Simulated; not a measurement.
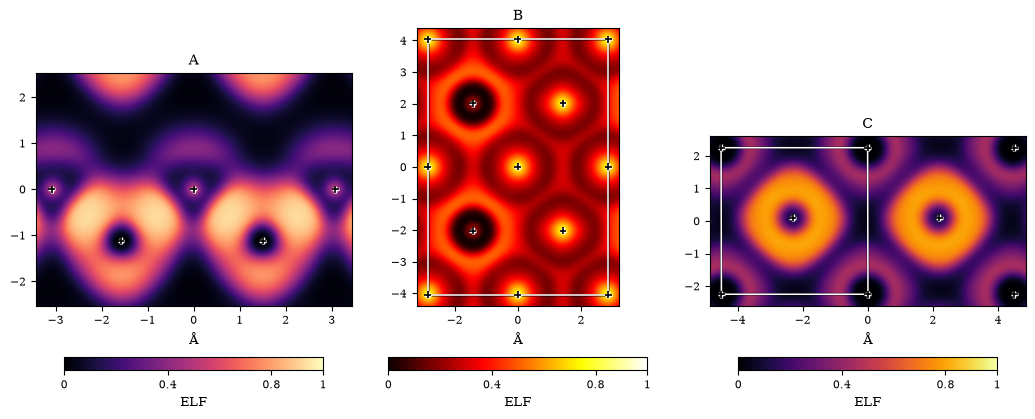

The ELF of 3 systems, each on a plane through atoms (crosses mark nuclei in the plane).

All numbers below come from Kohn-Sham DFT of a periodic cell, PBE, built-in PAW.

System 1: SiC, the (11̄0) plane of the conventional cell. Space group P1; changed on purpose from its base cell (atoms moved at random by about 0.05 A); not relaxed (largest force 1.5 eV/Å); computed pressure about 4 GPa in this cell.

```
Si C
1.0
    -2.17900    0.00000   -2.17900
    -2.17900    2.17900    0.00000
     0.00000    2.17900   -2.17900
Si C
1 1
Direct
  0.00428 0.02300 0.99720
  0.73004 0.78305 0.74190
```

System 2: AlNi₃, the (101) plane of the conventional cell. Space group Fm-3m; a cell that goes back to a database of computed crystals (as listed there, or changed since), not necessarily the ambient phase; computed pressure about −4 GPa in this cell; the program warned that a starting moment wasn't kept; spin-polarised, but the moments vanished.

System 3: PbSe, the (001) plane of the conventional cell. Space group P1; a cell that goes back to a database of computed crystals (as listed there, or changed since), not necessarily the ambient phase; not relaxed (largest force 0.5 eV/Å).

```yaml
crystal:
  lattice:
    - [0.01051, -4.50147, 0.00000]
    - [-4.50148, 0.00000, 0.00000]
    - [2.24548, 2.25073, -12.23617]
  atoms:
    - { symbol: Pb, position: [0.19270, 0.19316, 0.38156] }
    - { symbol: Pb, position: [0.80019, 0.81455, 0.61762] }
    - { symbol: Se, position: [0.67685, 0.71267, 0.37681] }
    - { symbol: Se, position: [0.30010, 0.31573, 0.62204] }
```

Match each panel to its system.

Panel A is system 1, SiC: the plane holds Si and C. Si–C (1.88 Å): the ELF peaks at about 0.95 between the atoms (a covalent bond). Panel B is system 2, AlNi₃: the plane holds Ni and Al. Ni–Ni (2.47 Å): the ELF is about 0.25 at the midpoint: no localised pair shows between them. Panel C is system 3, PbSe: the plane holds Pb and Se. Pb–Se (3.07 Å): the ELF is about 0.30 at the midpoint.

Timing: 3 timed runs behind this (PBE single point; inputs of 2 to 4 atoms) needed 6.5 to 28 s of wall time each, on 1 to 2 threads of Arm Neoverse V1 or Intel Xeon at 2.3 GHz. Launch command of the longest: `dft run input.yaml --threads 2 --pin off --max-ram 5120MiB --backend cpu --events-out ev --progress --plain --runs-dir out`. The hosts were shared, and the program was a development build.
